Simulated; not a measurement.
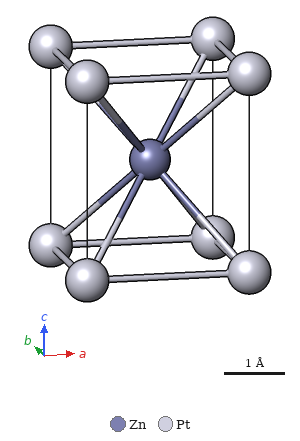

Phonons of solid ZnPt, space group P4/mmm (No. 123), at the zone centre. The picture is a ball-and-stick view of the cell of the calculation, seen slightly off an axis.

The calculation used DFT LDA, scalar-relativistic, plane waves, PAW.

Input file:
```yaml
crystal:
  lattice:
    - [2.810213172, 0.0, 0.0]
    - [0.0, 2.810213172, 0.0]
    - [0.0, 0.0, 3.443116005]
  atoms:
    - { symbol: Zn, position: [0.5, 0.5, 0.5] }
    - { symbol: Pt, position: [0.0, 0.0, 0.0] }
basis:
  ecutwfc: 420
kpoints:
  mp_grid: { grid: [16, 16, 12] }
hamiltonian:
  xc: lda
scf:
  occupations: { method: fermi_dirac, width: 0.15 }
output:
  eigenvalues: true
phonons:
  method: dfpt
  eigenvectors: true
```

Launched with:
```bash
dft run input.yaml --threads 1 --pin off --max-ram 3072MiB --backend cpu --events-out ev --progress --plain --runs-dir out
```

The frequencies depend somewhat on the k-mesh and the smearing.

### Give the spectrum at this point.

The calculation's cell holds 2 atoms, so there are 3 optical modes, in 2 levels. The optical modes span E_u + A₂u. No level is unstable.

| level | symmetry | frequency (cm⁻¹) | activity |
| --- | --- | --- | --- |
| 1 | E_u | 163 | infrared-active |
| 2 | A₂u | 212 | infrared-active |

The crystal is a metal, so free carriers screen the infrared response.

The modes drawn as arrows (one member of each degenerate set):

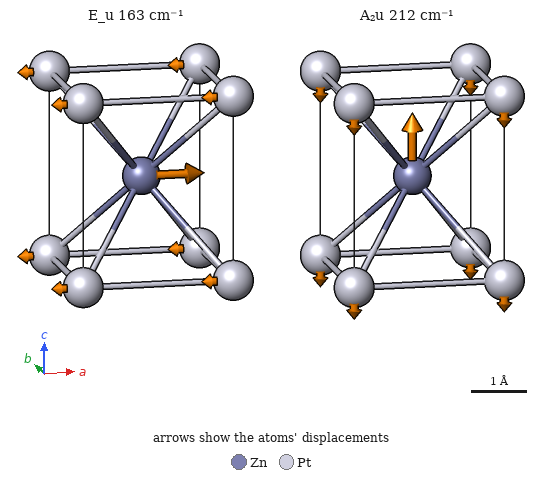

A run of the LDA phonon calculation behind this took 1.7 min of wall time on one thread of Arm Neoverse V1, with a peak memory of 1.1 GiB. The host was shared, and the program was a development build.
